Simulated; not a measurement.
**Energy of Cs along an even scaling of the cell**

System: Cs (Im-3m, 1 atom in the cell).
Method: Kohn-Sham DFT of a periodic cell, LDA, built-in PAW, no spin polarisation.

The 5 runs differ only in the geometry, by an even scaling of the cell at fixed fractional positions. The structure derives from a Materials Project entry.

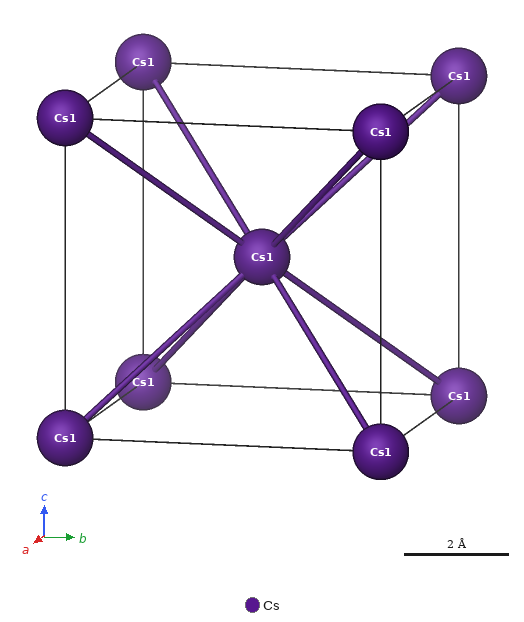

Figure 1. The structure of run 3 (ball-and-stick view of the cell 2 times as large as that of the calculation, set on its symmetry axes, seen slightly off an axis; atoms are numbered from 1 in the order of the input). An atom can appear more than once, as a periodic image.

## Input of run 3
```yaml
crystal:
  lattice:
    - [-3.1491839769, 3.1491839769, 3.1491839769]
    - [3.1491839769, -3.1491839769, 3.1491839769]
    - [3.1491839769, 3.1491839769, -3.1491839769]
  atoms:
    - { symbol: Cs, position: [0.0, 0.0, 0.0] }
hamiltonian:
  xc: lda
  pseudopotentials: { kind: paw }
kpoints:
  mp_grid: { grid: [6, 6, 6] }
scf:
  occupations: { method: fermi_dirac, width: 0.05 }
output:
  forces: true
  stress: true
  eigenvalues: true
  write_density: true
  write_potential: true
  elf: true
  volumetric_format: npy
```

Command:
```bash
dft run input.yaml --threads 2 --pin off --max-ram 5632MiB --backend cpu --events-out ev --progress --plain --runs-dir out
```

Run 4 differs from it as follows:
```diff
-    - [-3.1491839769, 3.1491839769, 3.1491839769]
-    - [3.1491839769, -3.1491839769, 3.1491839769]
-    - [3.1491839769, 3.1491839769, -3.1491839769]
+    - [-3.1696337965, 3.1696337965, 3.1696337965]
+    - [3.1696337965, -3.1696337965, 3.1696337965]
+    - [3.1696337965, 3.1696337965, -3.1696337965]
```

## Results, with one run withheld

| run | volume per atom (Å³) | free energy per atom, from the lowest run given (meV) | pressure (GPa) |
| --- | --- | --- | --- |
| 1 | 115.128 | 0.00 | −0.33 |
| 2 | 120.027 | 10.70 | −0.37 |
| 3 | 124.926 | 22.70 | −0.41 |
| 4 | 127.376 | ? | ? |
| 5 | 129.825 | 35.72 | −0.44 |

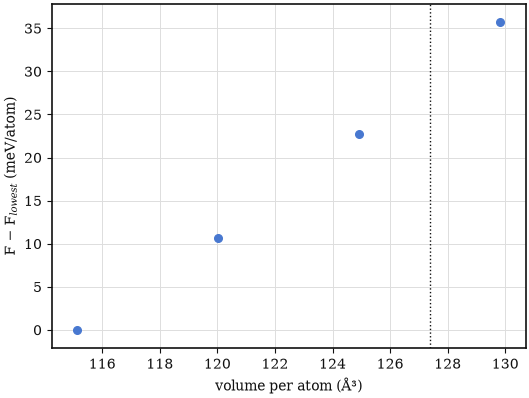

Figure 2. Free energy per atom of the runs given; the dotted line marks run 4.

What should run 4 give?

A quadratic polynomial in V^(−2/3) (the Birch–Murnaghan form), fitted to the 4 runs given, misses them by under 0.01 meV per atom. With x = V^(−2/3) − 0.04059 Å⁻², it reads F = 16.087 − 11046 x + 8.3255e+05 x² (meV per atom). At run 4 it gives 29.10 meV per atom, and the run itself gives 29.10. The slope of the fit gives a pressure −dF/dV of −0.43 GPa there, and the run prints −0.43 GPa. The fit has no minimum inside this range.

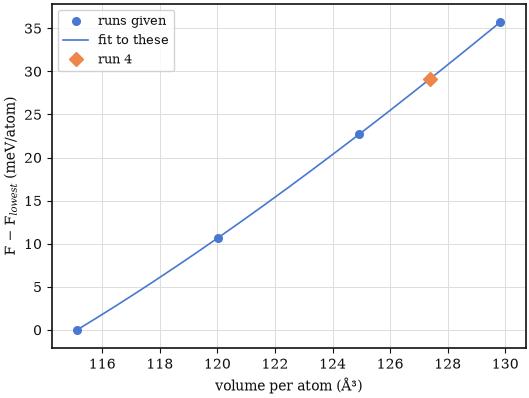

Figure 3. The fit and the withheld run.

## Output, shortened to warnings, some set-up lines, iterations and results (run 4)
```
Basis set: ecut = 420 eV, 2491 PW (Γ)
Symmetry: 48 space group operations
k-points: 16 of 216
Initial density: superposition of atomic densities (neutral atoms: chi_scale 0, normalization atom), corrected by the library's trained network
[...]
SCF iter   1: F=—  HF=-5504.811625 eV  |F-HF|=—  |Δ(HF+E_count)|=         —  Δρ=1.69e-3  dr2=2.82e-3  ethr=1.77e-3  ⟨swp⟩=6.2  Hψ=1212  notcnv=0
SCF iter   2: F=—  HF=-5504.810629 eV  |F-HF|=—  |Δ(HF+E_count)|=   9.96e-4  Δρ=7.08e-4  dr2=3.67e-4  ethr=3.13e-5  ⟨swp⟩=2.1  Hψ=341  notcnv=0
SCF iter   3: F=—  HF=-5504.810731 eV  |F-HF|=—  |Δ(HF+E_count)|=   1.02e-4  Δρ=1.48e-4  dr2=2.42e-5  ethr=4.08e-6  ⟨swp⟩=2.6  Hψ=214  notcnv=0
SCF iter   4: F=—  HF=-5504.810747 eV  |F-HF|=—  |Δ(HF+E_count)|=   1.61e-5  Δρ=1.92e-5  dr2=5.85e-7  ethr=2.69e-7  ⟨swp⟩=2.2  Hψ=175  notcnv=0
SCF iter   5: F=-5504.810747 eV  HF=-5504.810747 eV  |F-HF|=6.54e-9  |Δ(HF+E_count)|=   2.58e-7  Δρ=3.80e-6  dr2=1.74e-8  ethr=6.50e-9  ⟨swp⟩=2.4  Hψ=214  notcnv=0
SCF iter   6: F=-5504.810747 eV  HF=-5504.810747 eV  |F-HF|=2.64e-11  |Δ(HF+E_count)|=   3.37e-9  Δρ=2.04e-7  dr2=5.56e-11  ethr=1.93e-10  ⟨swp⟩=5.2  Hψ=722  notcnv=0
SCF 1 converged in 6 iterations: F = -5504.810747 eV  dr2 = 5.56e-11
SCF converged after 6 iterations
Free energy (F): -5504.810747 eV
Harris-Foulkes:  -5504.810747 eV  (|F-HF|=2.64e-11)
Internal energy: -5504.792710 eV  (E = F + TS)
E sigma→0 (E₀):  -5504.801728 eV
Entropy (-TS):   -0.018037 eV (-18.037 meV/atom)
Fermi energy:    1.598906 eV
--- Per-component energies (eV) ---
  E_band       = -98.220557
  E_kinetic    = 140.683421
  E_local      = -415.300521  (includes V_loc(G=0)·N_el)
  E_nonlocal   = 32.657026
  E_hartree    = 145.612075
  E_xc         = -170.951432
  E_vxc        = -124.189484  (∫ρ·V_xc dr)
  E_paw        = -4902.969843  (= ΣΔE_a)
  E_vpaw       = -23.295243  (= ΣTr[D̂ρ^β])
  E_aug_tail   = -0.000001  (compensation charges beyond the density's cutoff)
  E_ewald      = -334.793991
  E_core_change = 0.270556  (= ΣΔE_core)
  E_smearing   = -0.018037  (= −TS)
  E_closure    = -0.000000  (closes the sum)
  Σ components = -5504.810747   (vs F -5504.810747, Δ=0.00e0)
--- Forces (eV/Å), atoms counted from 1 ---
  atom   1  Cs    -0.00000000     0.00000000    -0.00000000
  max |Σ_I F_I| component: 3.29e-31 eV/Å
--- Stress (GPa, compression-positive) ---
       -0.426177      -0.000000      -0.000000
       -0.000000      -0.426177      -0.000000
        0.000000       0.000000      -0.426177
  P = ⅓ Tr σ = -0.4262 GPa (-4.262 kbar)
```

Cost: 5 timed runs behind this (LDA single point) took 1.2 to 1.5 s of wall time each (median 1.4 s), on 2 threads of AMD EPYC 7R43 (Zen 3). The hosts were shared, so the times are rough. The program was a development build.
